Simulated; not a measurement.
## Single-point calculation of TiO2

The run: single-point calculation of TiO2 (12 atoms in the cell). Method and program: DFT r2SCAN, scalar-relativistic, plane waves, PAW, no spin polarisation.

The structure derives from a Materials Project entry. It belongs to a series of runs on one base structure; here: band edges sought over the zone.

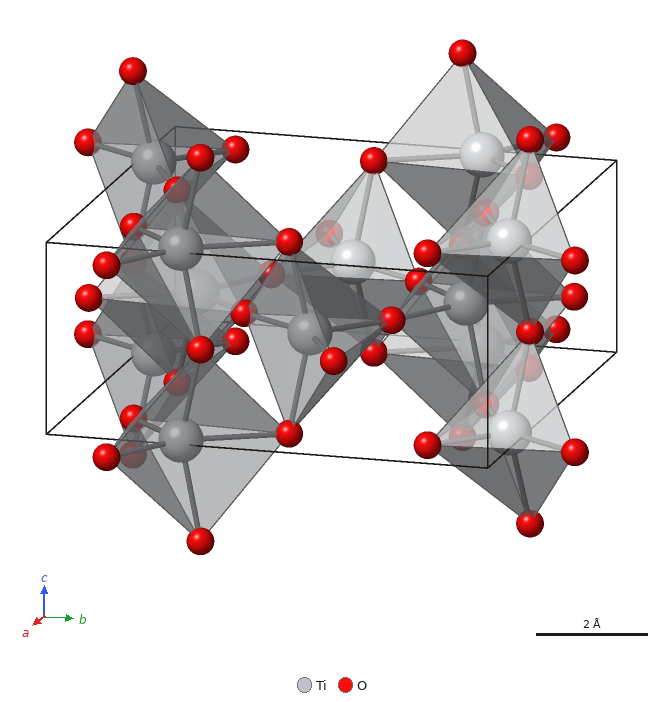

Figure 1. The input geometry (polyhedral view of the cell 2 times as large as that of the calculation, set on its symmetry axes, seen slightly off an axis; polyhedra are completed across the faces of the cell).

The input:
```yaml
crystal:
  lattice:
    - [-4.1749466441, 4.1749466441, 1.8056446445]
    - [4.1749466441, -4.1749466441, 1.8056446445]
    - [4.1749466441, 4.1749466441, -1.8056446445]
  atoms:
    - { symbol: Ti, position: [0.2941186323, 0.0370485156, 0.3311671479] }
    - { symbol: Ti, position: [0.0370485156, 0.7058813677, 0.7429298833] }
    - { symbol: Ti, position: [0.9629514844, 0.2941186323, 0.2570701167] }
    - { symbol: Ti, position: [0.7058813677, 0.9629514844, 0.6688328521] }
    - { symbol: O, position: [0.505483576, 0.1525417684, 0.6580253445] }
    - { symbol: O, position: [0.178787652, 0.854395795, 0.0331834471] }
    - { symbol: O, position: [0.1525417684, 0.494516424, 0.6470581924] }
    - { symbol: O, position: [0.145604205, 0.178787652, 0.324391857] }
    - { symbol: O, position: [0.854395795, 0.821212348, 0.675608143] }
    - { symbol: O, position: [0.8474582316, 0.505483576, 0.3529418076] }
    - { symbol: O, position: [0.821212348, 0.145604205, 0.9668165529] }
    - { symbol: O, position: [0.494516424, 0.8474582316, 0.3419746555] }
basis:
  ecutwfc: 500
kpoints:
  mp_grid: { grid: [8, 8, 8] }
  band_path: { path: [VBM, CBM], npoints: 2 }
hamiltonian:
  xc: r2scan
scf:
  occupations: { method: gaussian, width: 0.02 }
output:
  forces: true
  stress: true
  eigenvalues: true
checkpoint:
  read: start.run
  write: ck
  compress: false
  write_wavefunctions: false
  write_every: 100000
```

Run on 2 threads of Intel Xeon (Granite Rapids), 176 GiB of memory available, shared host.

Run as:
```bash
dft run input.yaml --threads 2 --pin off --max-ram 5120MiB --backend cpu --events-out ev --progress --plain --runs-dir out
```

The program's output:
```
Engine: dft, x86_64-unknown-linux-gnu
Pseudopotentials: kind: paw
Pseudopotential: Ti, paw, valence charge 12, recommended cutoff 500 eV (meta_gga), Ti.paw
Pseudopotential: O, paw, valence charge 6, recommended cutoff 500 eV (meta_gga), O.paw
Functional definition: r2SCAN
  parameter k0 = 0.174
  parameter k1 = 0.065
  parameter a1 = 4.9479
  exchange = r2scan_x(k0 = k0, k1 = k1, a1 = a1)
  correlation = r2scan_c
Crystal: 12 atoms, lattice volume = 125.891 Å³
Basis set: ecut = 500 eV, 3211 PW (Γ), exchange–correlation on 192×192×192 points (64 copies of the dense FFT grid, shifted against one another)
Bands: 60, of which v1, the nominal top of the filled ones, is band 48 counted from 1 (47 counted from 0)
Symmetry: 8 space group operations
Space group: I4/m (ITA 87), of the structure as read, at distance tolerance 5.0e-5 Å
k-points: 78 of 512
Non-local potential: Ti, projectors of the file, l = 0: 3, l = 1: 2, l = 2: 3, l = 3: 1
Non-local potential: O, projectors of the file, l = 0: 2, l = 1: 2, l = 2: 1
PAW form: soft (Blöchl's): semilocal exchange-correlation on the pseudo side does not see the compensation charge
PAW frozen core: Ti, regenerated for the run's functional (the file was generated under x = pbe(κ = 0.804, μ = 0.2195149727645171), c = pbe(β = 0.06672455060314922))
PAW frozen core: O, regenerated for the run's functional (the file was generated under x = pbe(κ = 0.804, μ = 0.2195149727645171), c = pbe(β = 0.06672455060314922))
PAW one-centre angular grid: Ti, 590 points (default); XC on 160 Gauss nodes
PAW one-centre angular grid: O, 302 points (default); XC on 160 Gauss nodes
Initial density: read from a saved state, or passed on in memory by an earlier SCF of this step, an earlier step, the calling program or the single point that the run made first
Initial wavefunctions: pseudopotential atomic-orbital guess
Functional: x = r2scan, c = r2scan; τ floored in thin density (d = 2e-4 eV/Å³)
iter 1 solved again at ethr=3.22e-8 eV; its pass at ethr=3.10e-3 eV (dr2=3.10e-5 eV) is discarded
SCF iter   1: F=—  HF=-14583.387286 eV  |F-HF|=—  |Δ(HF+E_count)|=         —  Δρ=2.20e-6  dr2=6.92e-9  dr2_τ=4.69e-10  ethr=3.22e-8  ⟨swp⟩=4.0  Hψ=31932  notcnv=0
preconditioner: auto → Resta (q_TF=auto, 2.608 Å⁻¹)  ε∞=6.5  [insulator: Δε(μ)=2.977 eV  Ē_g=11.327 eV  σ=0.020 eV  W_gap=1.00  n_scr=44 (ndim 8)  ℏωp=26.5 eV  f_vac=0.109  D(μ)=0.00/eV (n_scr^D=0)  ε∞_Penn≈6.5]
SCF iter   2: F=-14583.387286 eV  HF=-14583.387286 eV  |F-HF|=1.02e-9  |Δ(HF+E_count)|=   1.89e-8  Δρ=1.38e-6  dr2=3.40e-9  dr2_τ=1.75e-10  ethr=7.21e-12  ⟨swp⟩=7.6  Hψ=17275  notcnv=0
SCF 1 converged in 2 iterations: F = -14583.387286 eV  dr2 = 3.40e-9
  greatest PAW one-centre occupation: 1.001 electrons in one spin orbital (limit 2), on the Ti atom at site 3 (counted from 0), in its partial waves of l = 1
NSCF: frozen V_eff on 36 k-points
NSCF: frozen V_eff on 36 k-points
NSCF: frozen V_eff on 36 k-points
NSCF: frozen V_eff on 26 k-points
NSCF: frozen V_eff on 6 k-points
NSCF: frozen V_eff on 6 k-points
NSCF: frozen V_eff on 6 k-points
NSCF: frozen V_eff on 3 k-points
SCF converged after 2 iterations
Free energy (F): -14583.387286 eV
Harris-Foulkes:  -14583.387286 eV  (|F-HF|=1.02e-9)
Internal energy: -14583.387286 eV  (E = F + TS)
E sigma→0 (E₀):  -14583.387286 eV
Fermi energy:    9.670524 eV
--- Per-component energies (eV) ---
  E_band       = -901.587497
  E_kinetic    = 2539.776248
  E_local      = -7586.098676  (includes V_loc(G=0)·N_el)
  E_nonlocal   = 390.319848
  E_hartree    = 3033.925744
  E_xc         = -972.422286
  E_vxc        = -1396.534110  (∫ρ·V_xc dr)
  E_paw        = -5503.671764  (= ΣΔE_a)
  E_vpaw       = -1008.749452  (= ΣTr[D̂ρ^β])
  E_aug_tail   = 0.008413  (compensation charges beyond the density's cutoff)
  E_vtau       = 91.839781  (kinetic-family band-sum trace: ∫τ·v_τ [+ j·A + Jᵃ·Aᵃ] dr)
  E_ewald      = -6483.955458
  E_core_change = -1.269356  (= ΣΔE_core)
  E_smearing   = -0.000000  (= −TS)
  E_closure    = -0.000000  (closes the sum)
  Σ components = -14583.387286   (vs F -14583.387286, Δ=0.00e0)
--- Forces (eV/Å), atoms counted from 1 ---
  atom   1  Ti    -0.00619886     0.00165489     0.00000000
  atom   2  Ti    -0.00165489    -0.00619886     0.00000000
  atom   3  Ti     0.00165489     0.00619886     0.00000000
  atom   4  Ti     0.00619886    -0.00165489     0.00000000
  atom   5  O      0.00204177     0.00284130     0.00000000
  atom   6  O      0.00742404     0.00137410     0.00000000
  atom   7  O     -0.00284130     0.00204177    -0.00000000
  atom   8  O      0.00137410    -0.00742404     0.00000000
  atom   9  O     -0.00137410     0.00742404     0.00000000
  atom  10  O      0.00284130    -0.00204177     0.00000000
  atom  11  O     -0.00742404    -0.00137410     0.00000000
  atom  12  O     -0.00204177    -0.00284130     0.00000000
  max |Σ_I F_I| component: 2.60e-18 eV/Å
--- Stress (GPa, compression-positive) ---
       27.730096      -0.000009       0.000000
        0.000009      27.730096      -0.000000
        0.000000       0.000000      30.917024
  P = ⅓ Tr σ = 28.7924 GPa (287.924 kbar)
--- Band table (eV; the first three rows and the last of 78) ---
  k-point 0: bands = ["-49.8975", "-49.8630", "-49.8630", "-49.8351", "-25.4651", "-25.4537", "-25.4007", "-25.4007", "-25.1890", "-25.1146", "-25.1146", "-25.0982", "-25.0800", "-25.0800", "-25.0613", "-25.0437", "-11.2812", "-10.2023", "-10.2023", "-9.9716", "-9.0825", "-9.0647", "-8.7921", "-8.7921", "2.7020", "3.2365", "3.2969", "3.8824", "3.8824", "4.0398", "4.7416", "4.8710", "4.8710", "4.9499", "4.9923", "4.9923", "5.9926", "6.0825", "6.0825", "6.3975", "6.5263", "6.7880", "6.7880", "6.9263", "6.9789", "7.1481", "7.1481", "7.4005", "11.1588", "12.0480", "12.0480", "12.4857", "12.5810", "12.5810", "12.6839", "13.7461", "14.0632", "14.0639", "14.2410", "14.2410"]
  k-point 1: bands = ["-49.8970", "-49.8635", "-49.8626", "-49.8355", "-25.4652", "-25.4475", "-25.3992", "-25.3881", "-25.1900", "-25.1153", "-25.1135", "-25.1062", "-25.0919", "-25.0795", "-25.0637", "-25.0430", "-11.2602", "-10.2080", "-10.1921", "-9.9730", "-9.1030", "-9.0705", "-8.7988", "-8.7877", "2.7257", "3.2423", "3.2789", "3.8199", "3.9651", "4.1069", "4.6370", "4.7916", "4.8407", "4.8914", "5.0473", "5.2307", "5.9271", "5.9401", "6.0360", "6.4807", "6.6479", "6.6693", "6.7748", "6.9615", "6.9924", "7.0707", "7.1571", "7.4898", "11.1845", "12.0165", "12.0628", "12.3333", "12.5688", "12.6469", "12.7887", "13.7999", "14.0372", "14.0457", "14.2508", "14.2684"]
  k-point 2: bands = ["-49.8958", "-49.8648", "-49.8616", "-49.8365", "-25.4672", "-25.4312", "-25.3883", "-25.3566", "-25.1923", "-25.1322", "-25.1228", "-25.1171", "-25.1112", "-25.0785", "-25.0680", "-25.0412", "-11.2069", "-10.2235", "-10.1665", "-9.9767", "-9.1647", "-9.0692", "-8.8160", "-8.7806", "2.7858", "3.2569", "3.2655", "3.7353", "4.1201", "4.2146", "4.4863", "4.6778", "4.7694", "4.9512", "5.1288", "5.4884", "5.7069", "5.7868", "5.9680", "6.4532", "6.6056", "6.7226", "6.8436", "6.9418", "7.0318", "7.0326", "7.1918", "7.5785", "11.2594", "11.9269", "12.1073", "12.1920", "12.5481", "12.5710", "13.0803", "13.9132", "13.9943", "14.0082", "14.2683", "14.3149"]
  k-point 77: bands = ["-49.8902", "-49.8636", "-49.8636", "-49.8414", "-25.4183", "-25.3277", "-25.3277", "-25.2831", "-25.2018", "-25.1941", "-25.1725", "-25.1725", "-25.1641", "-25.1128", "-25.1128", "-25.0340", "-10.9678", "-10.1666", "-10.1666", "-9.9967", "-9.2213", "-9.2213", "-8.9621", "-8.7492", "3.0860", "3.3249", "3.3270", "3.6705", "3.6705", "4.5346", "4.7162", "4.8252", "4.8252", "5.0938", "5.3410", "5.3410", "5.5644", "5.7228", "5.7228", "5.8928", "6.0358", "6.5185", "7.0205", "7.0205", "7.0638", "7.0638", "7.3056", "8.1822", "11.7474", "11.8680", "11.8680", "12.1109", "12.1483", "13.1844", "13.1844", "13.8076", "13.9420", "14.0763", "14.0763", "14.3849"]
```

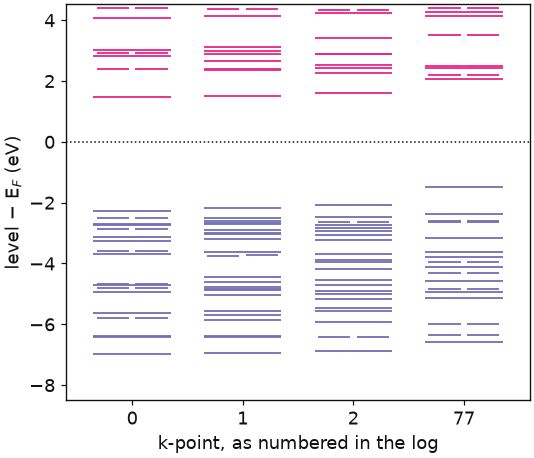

Figure 2. Kohn–Sham levels near the Fermi level (dotted) at the few k-points that the log prints; levels within 0.02 eV of each other stand side by side. Among these points the highest filled and lowest empty levels are 2.98 eV apart, which is the gap on the mesh.

Results in brief:

```json
{"quantity": "outcome", "value": "converged"}
{"quantity": "space group (tolerance 0.01 Å)", "value": "I4/m (87)"}
{"quantity": "electrons treated", "value": "96"}
{"quantity": "free energy", "value": "−14583.3873 eV"}
{"quantity": "Fermi energy", "value": "9.671 eV"}
{"quantity": "gap on the k-point mesh", "value": "2.98 eV"}
{"quantity": "gap on the band path", "value": "2.98 eV"}
{"quantity": "pressure", "value": "28.79 GPa"}
{"quantity": "largest force (length of the vector)", "value": "0.008 eV/Å"}
{"quantity": "wall time", "value": "30 s (CPU time 57 s)"}
{"quantity": "peak memory", "value": "1.2 GiB"}
```

The cell is under a pressure of 29 GPa at this level, so it is not at its volume of zero pressure.
